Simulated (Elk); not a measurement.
CoO: optical-spectrum calculation (part 2 of 2)

Continued. System: CoO (I4/mmm, 2 atoms in the cell). Method: DFT, PBE, all-electron APW+lo, Dirac cores, scalar-relativistic bands with second-variational spin-orbit coupling (Elk 11.2.3 (patched build)); R·Gmax 8, 13×13×13 k-mesh. The structure derives from an entry of the Crystallography Open Database. It belongs to a series of runs on one base structure; here: absorption at the Co L2,3 edge.

Geometry of the input (Å; fractional positions):
```
-1.5080  1.5080  2.1072
1.5080  -1.5080  2.1072
1.5080  1.5080  -2.1072
Co 0.0000  0.0000  0.0000
O  0.5000  0.5000  0.0000
```

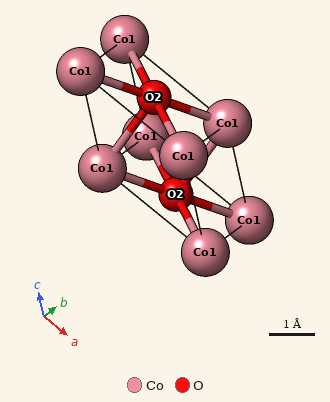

**Figure 1.** The structure as given in the input (ball-and-stick view of the cell of the calculation, seen slightly off an axis; atoms are numbered from 1 in the order of the input).

INFO.OUT, continued
```
Number of Bravais lattice symmetries :   16
Number of crystal symmetries         :    8
Crystal has inversion symmetry
Real symmetric eigensolver will be used

k-point grid :     13    13    13
k-point offset :    0.000000000       0.000000000       0.000000000
k-point set is reduced with full crystal symmetry group
Total number of k-points :      301

Muffin-tin radius times maximum |G+k| :    8.000000000
 using average radius
Maximum |G+k| for APW functions       :    4.395604396
Maximum (1/2)|G+k|²                   :    9.660669001
Maximum |G| for potential and density :    16.00000000
Constant for pseudocharge density :    8
 order of it for each species :   15  15
 order of it for pair densities of each species (exact exchange by exxq0 0: 16) :   15   9
Radial integration step length :    4

G-vector grid sizes :     30    30    30
Number of G-vectors :     8985

Maximum angular momentum used for
 APW functions            :   10
 outer part of muffin-tin :    7
 inner part of muffin-tin :    3

Total nuclear charge    :   -35.00000000
Total core charge       :    8.000000000
Total valence charge    :    27.00000000
Total excess charge     :    0.000000000
Total electronic charge :    35.00000000

Effective Wigner radius, rₛ :   0.9591199423

Number of empty states         :     28
Total number of valence states :     84
Total number of core states    :      8

Third-order local-orbitals added for an l without core states : T
Total number of local-orbitals :     36

Exchange-correlation functional :     20     0     0
 Perdew-Burke-Ernzerhof, Phys. Rev. Lett. 77, 3865 (1996)
 gradient requirement :    1
 generalised gradient approximation (GGA)

Smearing type :    3
 Fermi-Dirac
Smearing width :   0.1000000000E-01
Effective electronic temperature (K) :    3157.750248

Mixing type :    3
 Broyden mixing, J. Phys. A: Math. Gen. 17, L317 (1984)

Kohn-Sham potential initialised from atomic data

┌──────────────────────────────┐
│ Self-consistent loop started │
└──────────────────────────────┘

┌─────────────────┐
│ Loop number : 1 │
└─────────────────┘

Energies :
 Fermi                       :     0.18776842949102
 sum of occupied eigenvalues :     -845.70797996423
 electron kinetic            :      1488.5902245454
 core electron kinetic       :      946.30870093892
 Coulomb                     :     -2889.2839471056
 Coulomb potential           :     -2241.7943157858
 nuclear-nuclear             :     -255.75460950219
 electron-nuclear            :     -3033.0794914681
 Hartree                     :      399.55015386467
 Madelung                    :     -1768.3867892127
 xc potential                :     -92.345866228884
 xc effective B-field        :    -0.16256193053843
 external B-field            :      0.0000000000000
 exchange                    :     -66.841925583187
 correlation                 :     -1.5317836428823
 electron entropic           :    -0.21338059649327E-01
 total energy                :     -1469.0887698460
 (external B-field energy excluded from total)

Charges :
 core                        :    8.000000000
 valence                     :    27.00000000
 interstitial                :    2.647280393
 muffin-tins (core leakage)
  species : 1 (Co)
   atom 1                    :    24.99132899     (  0.2369970120E-02)
  species : 2 (O)
   atom 1                    :    7.361390621     ( -0.1393105999E-06)
 total in muffin-tins        :    32.35271961
 total calculated charge     :    34.99720236
 total charge                :    35.00000000
 error                       :   0.2797637022E-02

Moments :
 interstitial                :   0.6358962952E-01
 muffin-tins
  species : 1 (Co)
   atom 1                    :    2.727166022
  species : 2 (O)
   atom 1                    :   0.1665012123
 total in muffin-tins        :    2.893667234
 total moment                :    2.957256864

┌─────────────────┐
│ Loop number : 2 │
└─────────────────┘

Energies :
 Fermi                       :     0.18830407993715
 sum of occupied eigenvalues :     -845.67037980220
 electron kinetic            :      1487.1660929373
 core electron kinetic       :      945.94218801862
 Coulomb                     :     -2889.3001287433
 Coulomb potential           :     -2241.7403418344
 nuclear-nuclear             :     -255.75460950219
 electron-nuclear            :     -3033.1650237145
 Hartree                     :      399.61950447340
 Madelung                    :     -1768.4299578261
 xc potential                :     -90.962094412808
 xc effective B-field        :    -0.16207892653004
 external B-field            :      0.0000000000000
 exchange                    :     -66.840503024131
 correlation                 :     -1.5319908476923
 electron entropic           :    -0.21344858583886E-01
 total energy                :     -1470.5278745364
 (external B-field energy excluded from total)

Charges :
 core                        :    8.000000000
 valence                     :    27.00000000
 interstitial                :    2.650902070
 muffin-tins (core leakage)
  species : 1 (Co)
   atom 1                    :    24.99864429     (  0.2368632048E-02)
  species : 2 (O)
   atom 1                    :    7.350453642     ( -0.1391285203E-06)
 total in muffin-tins        :    32.34909793
 total calculated charge     :    34.99720442
 total charge                :    35.00000000
 error                       :   0.2795576507E-02

Moments :
 interstitial                :   0.6376889941E-01
 muffin-tins
  species : 1 (Co)
   atom 1                    :    2.722344856
  species : 2 (O)
   atom 1                    :   0.1687385844
 total in muffin-tins        :    2.891083440
 total moment                :    2.954852340

RMS change in Kohn-Sham potential (target) :    2.767883343     (  0.1000000000E-05)
Absolute change in total energy (target)   :    1.439104690     (  0.1000000000E-04)

[... loops left out ...]

┌──────────────────┐
│ Loop number : 22 │
└──────────────────┘

Energies :
 Fermi                       :     0.30595113360567
 sum of occupied eigenvalues :     -840.63125980160
 electron kinetic            :      1488.1676904083
 core electron kinetic       :      946.23022607327
 Coulomb                     :     -2888.5914389895
 Coulomb potential           :     -2240.2818440793
 nuclear-nuclear             :     -255.75460950219
 electron-nuclear            :     -3033.1723066744
 Hartree                     :      400.33547718706
 Madelung                    :     -1768.4505169499
 xc potential                :     -88.385716979312
 xc effective B-field        :    -0.13140015861075
 external B-field            :      0.0000000000000
 exchange                    :     -66.701691683090
 correlation                 :     -1.5383259619835
 electron entropic           :    -0.20498651938613E-01
 total energy                :     -1468.6842648782
 (external B-field energy excluded from total)

Charges :
 core                        :    8.000000000
 valence                     :    27.00000000
 interstitial                :    2.769729523
 muffin-tins (core leakage)
  species : 1 (Co)
   atom 1                    :    25.22351568     (  0.2382145082E-02)
  species : 2 (O)
   atom 1                    :    7.006754794     ( -0.1351020242E-06)
 total in muffin-tins        :    32.23027048
 total calculated charge     :    34.99721452
 total charge                :    35.00000000
 error                       :   0.2785475717E-02

Moments :
 interstitial                :   0.5811068325E-01
 muffin-tins
  species : 1 (Co)
   atom 1                    :    2.369535465
  species : 2 (O)
   atom 1                    :   0.2345235998
 total in muffin-tins        :    2.604059065
 total moment                :    2.662169748

RMS change in Kohn-Sham potential (target) :   0.4574010774E-06 (  0.1000000000E-05)
Absolute change in total energy (target)   :   0.2391337603E-05 (  0.1000000000E-04)

Convergence targets achieved

┌──────────────────┐
│ Loop number : 23 │
└──────────────────┘

Energies :
 Fermi                       :     0.30595145136805
 sum of occupied eigenvalues :     -840.63125958255
 electron kinetic            :      1488.1676911761
 core electron kinetic       :      946.23022597463
 Coulomb                     :     -2888.5914382731
 Coulomb potential           :     -2240.2818453668
 nuclear-nuclear             :     -255.75460950219
 electron-nuclear            :     -3033.1723040457
 Hartree                     :      400.33547527473
 Madelung                    :     -1768.4505155897
 xc potential                :     -88.385715689502
 xc effective B-field        :    -0.13140040127186
 external B-field            :      0.0000000000000
 exchange                    :     -66.701691608640
 correlation                 :     -1.5383259700445
 electron entropic           :    -0.20498703999596E-01
 total energy                :     -1468.6842633798
 (external B-field energy excluded from total)

Charges :
 core                        :    8.000000000
 valence                     :    27.00000000
 interstitial                :    2.769729608
 muffin-tins (core leakage)
  species : 1 (Co)
   atom 1                    :    25.22351557     (  0.2382145075E-02)
  species : 2 (O)
   atom 1                    :    7.006754821     ( -0.1351023409E-06)
 total in muffin-tins        :    32.23027039
 total calculated charge     :    34.99721452
 total charge                :    35.00000000
 error                       :   0.2785475446E-02

Moments :
 interstitial                :   0.5810907008E-01
 muffin-tins
  species : 1 (Co)
   atom 1                    :    2.369539353
  species : 2 (O)
   atom 1                    :   0.2345280951
 total in muffin-tins        :    2.604067449
 total moment                :    2.662176519

┌──────────────────────────────┐
│ Self-consistent loop stopped │
└──────────────────────────────┘

Warning : the lowest level lies among the core levels :   -28.07451429      -3.197088678

Warning : core states of species 1 leak from the muffin-tin :   0.2382145075E-02

Warning : degenerate sets left as the solver has them : 235

Wrote STATE.OUT
```

File EVALCORE.OUT
```
Species :    1 (Co), atom :    1
 n =  1, l =  0, k =  1 :   -278.4354602
 n =  2, l =  0, k =  1 :   -32.45244412
 n =  3, l =  0, k =  1 :   -3.197088678

Species :    2 (O), atom :    1
 n =  1, l =  0, k =  1 :   -18.32286986
```

File LINENGY.OUT
```
Species : 1 (Co), atom : 1
 APW functions :
  l = 0, energy derivative = 0 :   0.1500000000
  l = 1, energy derivative = 0 :   0.1500000000
  l = 2, energy derivative = 0 :   0.1500000000
  l = 3, energy derivative = 0 :   0.1500000000
  l = 4, energy derivative = 0 :   0.1500000000
  l = 5, energy derivative = 0 :   0.1500000000
  l = 6, energy derivative = 0 :   0.1500000000
  l = 7, energy derivative = 0 :   0.1500000000
  l = 8, energy derivative = 0 :   0.1500000000
  l = 9, energy derivative = 0 :   0.1500000000
  l = 10, energy derivative = 0 :   0.1500000000
 local-orbital functions :
  l.o. = 1, l = 0, energy derivative = 0 :   0.1500000000
  l.o. = 1, l = 0, energy derivative = 1 :   0.1500000000
  l.o. = 2, l = 1, energy derivative = 0 :   0.1500000000
  l.o. = 2, l = 1, energy derivative = 1 :   0.1500000000
  l.o. = 3, l = 2, energy derivative = 0 :   0.1500000000
  l.o. = 3, l = 2, energy derivative = 1 :   0.1500000000
  l.o. = 4, l = 1, energy derivative = 0 :   0.1500000000
  l.o. = 4, l = 1, energy derivative = 0 :   -1.848272593
  l.o. = 5, l = 2, energy derivative = 0 :   0.1500000000
  l.o. = 5, l = 2, energy derivative = 0 :   0.2855508726
  l.o. = 6, l = 1, energy derivative = 0 :   0.1500000000
  l.o. = 6, l = 1, energy derivative = 0 :   -27.70874363
  l.o. = 7, l = 1, energy derivative = 0 :   0.1500000000
  l.o. = 7, l = 1, energy derivative = 1 :   0.1500000000
  l.o. = 7, l = 1, energy derivative = 2 :   0.1500000000
  l.o. = 8, l = 2, energy derivative = 0 :   0.1500000000
  l.o. = 8, l = 2, energy derivative = 1 :   0.1500000000
  l.o. = 8, l = 2, energy derivative = 2 :   0.1500000000

Species : 2 (O), atom : 1
 APW functions :
  l = 0, energy derivative = 0 :   0.1500000000
  l = 1, energy derivative = 0 :   0.1500000000
  l = 2, energy derivative = 0 :   0.1500000000
  l = 3, energy derivative = 0 :   0.1500000000
  l = 4, energy derivative = 0 :   0.1500000000
  l = 5, energy derivative = 0 :   0.1500000000
  l = 6, energy derivative = 0 :   0.1500000000
  l = 7, energy derivative = 0 :   0.1500000000
  l = 8, energy derivative = 0 :   0.1500000000
  l = 9, energy derivative = 0 :   0.1500000000
  l = 10, energy derivative = 0 :   0.1500000000
 local-orbital functions :
  l.o. = 1, l = 0, energy derivative = 0 :   0.1500000000
  l.o. = 1, l = 0, energy derivative = 1 :   0.1500000000
  l.o. = 2, l = 1, energy derivative = 0 :   0.1500000000
  l.o. = 2, l = 1, energy derivative = 1 :   0.1500000000
  l.o. = 3, l = 0, energy derivative = 0 :   0.1500000000
  l.o. = 3, l = 0, energy derivative = 0 :  -0.1141035990
  l.o. = 4, l = 1, energy derivative = 0 :   0.1500000000
  l.o. = 4, l = 1, energy derivative = 1 :   0.1500000000
  l.o. = 4, l = 1, energy derivative = 2 :   0.1500000000
```

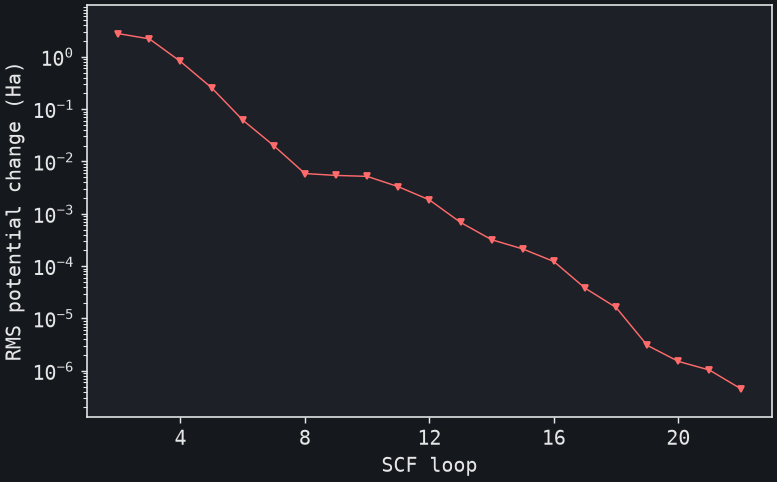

**Figure 2.** Convergence of the self-consistent field: RMS potential change against the SCF loop. The residual falls at every step.

Results in brief

| quantity | value |
| --- | --- |
| outcome | converged |
| space group (tolerance 0.01 Å) | I4/mmm (139) |
| total energy | −1468.684263 hartree |
| Fermi energy | 0.305951 hartree |
| hardware | 1 CPU thread, shared host |
| wall time | 32 min |
| peak memory | 0.26 GiB |

The electronic state found may not be the lowest one. The program warns: spin-orbit splittings by the second variation are low, by 9 per cent in xenon's p shell and 22 in radon's: local-orbitals by j (lorbdm 7 and 8, zora) mend levels alone; the lowest level lies among the core levels :   -28.07451429      -3.197088678 is it the species file's wish, or a core state in the basis a second time?; core states of species 1 leak from the muffin-tin; degenerate sets left as the solver has them.
